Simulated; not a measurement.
# ZrAu2: the cost of one run

Program: an electronic-structure code. Level of theory: DFT PBE, scalar-relativistic, plane waves, PAW. These are calculated values, not measurements.

## Step 1: The starting structure

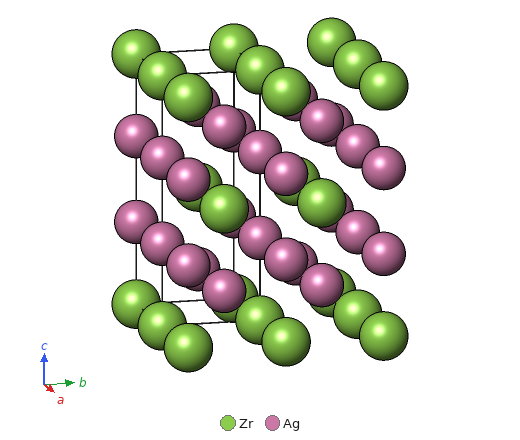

Start, viewed slightly off an axis; zirconium green, silver pink. 2×2×1 cells are drawn. Atoms on the faces are drawn again on the opposite ones. The cell drawn here is the conventional one.

As a file:

```cif
data_structure
_symmetry_space_group_name_H-M 'P 1'
_symmetry_Int_Tables_number 1
_cell_length_a 5.1838
_cell_length_b 5.1838
_cell_length_c 5.1838
_cell_angle_alpha 139.735
_cell_angle_beta 139.735
_cell_angle_gamma 58.257
_cell_volume 57.66
loop_
_atom_site_label
_atom_site_type_symbol
_atom_site_fract_x
_atom_site_fract_y
_atom_site_fract_z
_atom_site_occupancy
Zr1 Zr 0.00000 0.00000 0.00000 1
Ag1 Ag 0.67162 0.67162 0.00000 1
Ag2 Ag 0.32838 0.32838 0.00000 1
```

It goes back to an entry of the Materials Project, which need not be the stable form.

This cell was relaxed beforehand with the same method: volume 19.22 Å³/atom, gap on the mesh none (metal).

## Step 2: Swap Ag → Au

ZrAu2 starts from the relaxed positions of ZrAg2, with all lengths scaled by 0.973, a guess from tabulated radii.

## Step 3: A first look at the start (ZrAu2)

File input.yaml:

```yaml
crystal:
  lattice:
    - [-1.7364942142, 1.7364942142, 4.4070310084]
    - [1.7364942142, -1.7364942142, 4.4070310084]
    - [1.7364942142, 1.7364942142, -4.4070310084]
  atoms:
    - { symbol: Zr, position: [0.0, 0.0, 0.0] }
    - { symbol: Au, position: [0.6716206357, 0.6716206357, 0.0] }
    - { symbol: Au, position: [0.3283793643, 0.3283793643, 0.0] }
basis:
  ecutwfc: 420
kpoints:
  mp_grid: { grid: [8, 8, 8] }
hamiltonian:
  xc: pbe
scf:
  occupations: { method: gaussian, width: 0.1 }
output:
  forces: true
  stress: true
  eigenvalues: true
```

What time and memory should one allow on 1 thread of an Arm CPU, shared host?

About 7.1 s, with a peak of 0.36 GiB.
